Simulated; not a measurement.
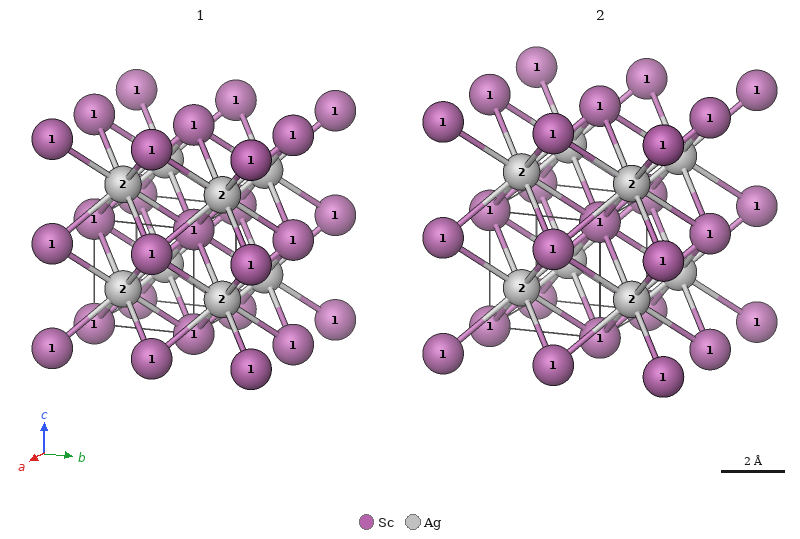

Two geometries of a crystal of ScAg (a generated structure, set up in Pm-3m) (coarse preliminary run), drawn at one scale. One is the start of a relaxation, the other its converged end. Style: ball-and-stick. Shown: the cell of the calculation, repeated 2 × 2 × 2 with one cell outlined, slightly off an axis.

Level of theory: DFT PBE, scalar-relativistic, plane waves, PAW. (plane-wave cutoff 420 eV; k-point mesh 6 × 6 × 6; occupations gaussian; smearing width 0.1 eV; no spin polarisation; cell and atoms relaxed; force threshold 0.05 eV/Å; at most 60 steps)

### Which geometry has the lower energy?

Structure 1 is the relaxed one. Case: Ca → Sc, Cd → Ag on all its sites, cell and atoms relaxed. The energy falls by 359 meV per atom in 2 accepted moves (3 points after the start). All forces vanish by symmetry, so only the cell relaxes. The pressure goes from −11.97 to 0.42 GPa. The SCF was repeated once at an unchanged geometry on a basis and grid sized afresh for the cell, which shifted the energy by 1.2 meV per atom at most. No atom moves by more than 0.005 Å relative to the cell. Cell: a = b = c 3.807 → 3.435 Å (−9.8 %). Volume −26.5 %. Among the contacts that change: Sc1–Ag2 3.297 → 2.975 Å. The space group stays Pm-3m (No. 221).

Run time: the PBE cell relaxation behind this (2 atoms in its input) took 5.7 s (wall time) on one thread (processor not recorded). The program was a development build.
